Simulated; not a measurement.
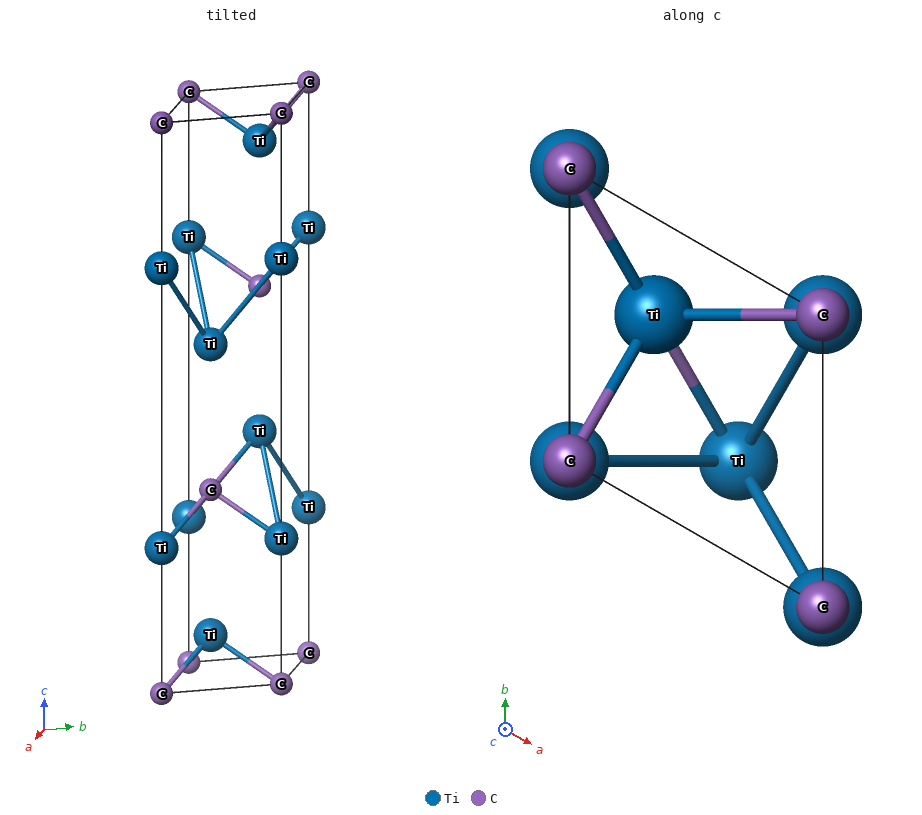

Crystal structure, ball-and-stick style, seen slightly off an axis and along the c axis. The wireframe shows the conventional unit cell.

Ti2C, space group R-3m (No. 166), a = 3.08 Å, b = 3.08 Å, c = 14.46 Å, α = 90.00°, β = 90.00°, γ = 120.00°.

Calculation details: DFT r2SCAN, scalar-relativistic, plane waves, PAW; E_cut = 500 eV, k-points about 0.20 Å⁻¹ apart, Gaussian smearing of 0.15 eV, no spin polarisation.

### What does the calculation say: metal or gapped?

No gap: in this calculation bands cross the Fermi level.

### How far is the cell from zero pressure?

The computed pressure is 0.1 GPa, close to zero.

Its origin is a structure listed in the Materials Project. Earlier steps of the study, as a rule a relaxation of our own, may have changed the cell and positions, so they can lie some per cent off the listed ones. The program was used for an electronic-structure calculation on it.

A run of the r2SCAN single point behind this (3 atoms in its input) took 29 s of wall time on one thread of AMD EPYC (Zen 3), with a peak memory of 0.54 GiB. The host was shared with other jobs. The program was a development build.
